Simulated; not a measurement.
## Electronic structure of GdPd3 in real space

```cif
data_structure
_symmetry_space_group_name_H-M 'P 1'
_symmetry_Int_Tables_number 1
_cell_length_a 4.0249
_cell_length_b 4.0249
_cell_length_c 4.0249
_cell_angle_alpha 90.000
_cell_angle_beta 90.000
_cell_angle_gamma 90.000
_cell_volume 65.20
loop_
_atom_site_label
_atom_site_type_symbol
_atom_site_fract_x
_atom_site_fract_y
_atom_site_fract_z
_atom_site_occupancy
Gd1 Gd 0.00000 0.00000 0.00000 1
Pd1 Pd 0.50000 0.50000 0.00000 1
Pd2 Pd 0.50000 0.00000 0.50000 1
Pd3 Pd 0.00000 0.50000 0.50000 1
```

Space group Pm-3m; computed pressure about 14 GPa in this cell; spin-polarised.

Theory: Kohn-Sham DFT of a periodic cell, PBE, built-in PAW.

In a PAW calculation such maps are meaningful between the atoms, not at the nuclei.

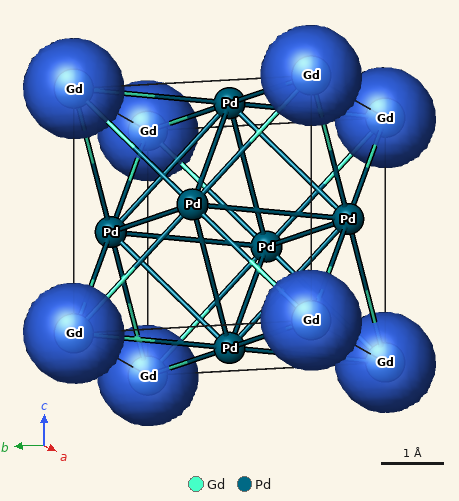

Figure 1. Isosurfaces of the spin density at +0.4 (blue) and −0.4 e/Å³ (red), seen at an oblique angle. Sticks mark near contacts.

Question: Describe the spin distribution.

Answer: The spin density sits on Gd: +6.9 μB in one cell of 4 atoms: parallel moments, as they must be, since the calculation's own cell holds one magnetic site. The cell of the calculation (4 atoms) carries 7.0 μB of net spin moment. Only one sign reaches the isovalue.

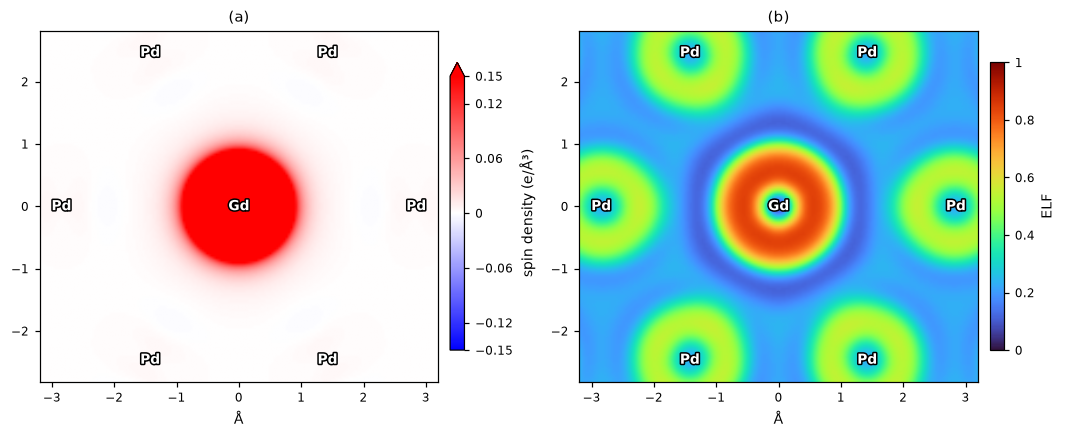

Figure 2. (a) magnetisation density (up minus down); (b) electron localisation function on the (111) plane of the conventional cell.

Question: What do the fields say about this system?

Answer: The plane passes through Gd and Pd nuclei.
Gd–Pd (2.85 Å): the ELF is about 0.15 at the midpoint (no localised pair shows between them).
Pd–Pd (2.85 Å): the ELF is about 0.20 at the midpoint: no shared electron pair shows on this line.
The features right at Gd and Pd lie inside the PAW spheres, where the map follows smoothed inner orbitals and isn't to be read closely.

Question: Does the calculation make it a metal, or give it a gap?

Answer: It has no gap at the Fermi level in this calculation.

Run time: the PBE single point behind this (4 atoms in its input) took 8.1 s of wall time on 2 threads of Arm Neoverse V1, with a peak memory of 0.47 GiB. Launch command: `dft run input.yaml --threads 2 --pin off --max-ram 5120MiB --backend cpu --events-out ev --progress --plain --runs-dir out`. The host was shared, so the time is rough. The program was a development build.
